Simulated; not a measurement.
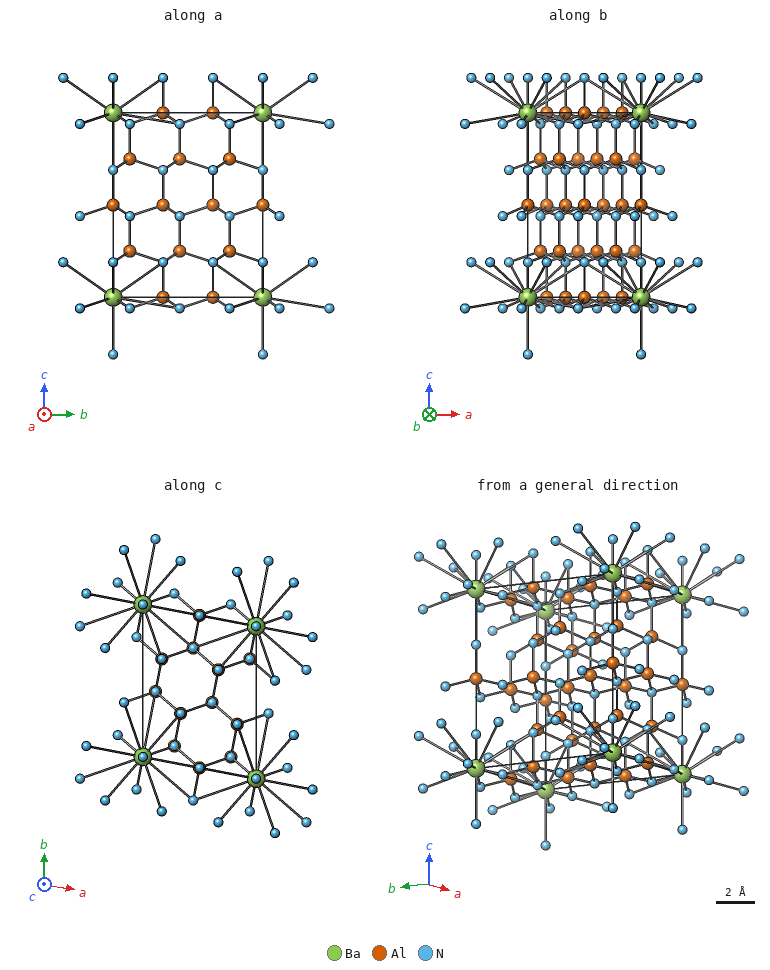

An orthographic ball-and-stick view of the structure, along the a axis, along the b axis, along the c axis and from a general direction. The wireframe shows the cell (the run's own, in a reduced setting). Some neighbours outside the box are added.

Size of the cell: a = 6.23 Å, b = 8.24 Å, c = 9.96 Å, α = 90.00°, β = 90.00°, γ = 100.89°.

The composition is BaAl$_{23}$N$_{24}$.

How many neighbours does Al have, and of what kind?

Answer. Four N in a tetrahedral arrangement at about 1.9 Å.

Is the bonded network molecular, chain-like, layered or three-dimensional?

Answer. The bonds build a three-dimensional framework.

Its origin is a structure as deposited in the Crystallography Open Database, repeated into a supercell with a point defect put in. Earlier steps of the study may have refined or changed the cell and positions. The program was used for an electronic-structure calculation on it.

At this level of theory the cell isn't at rest (compressed, at 15 GPa and force components up to 13.9 eV/Å), so its distances can differ from those at equilibrium, the more so the softer the solid.

Timing: the run behind this (48 atoms in its input) needed 2.8 min on one thread of AMD EPYC 7R43 (Zen 3), with a peak memory of 1.4 GiB. Command: `dft run input.yaml --threads 1 --pin off --max-ram 3072MiB --backend cpu --events-out ev --progress --plain --runs-dir out`. The host was shared, so the time is rough. The program was a development build.
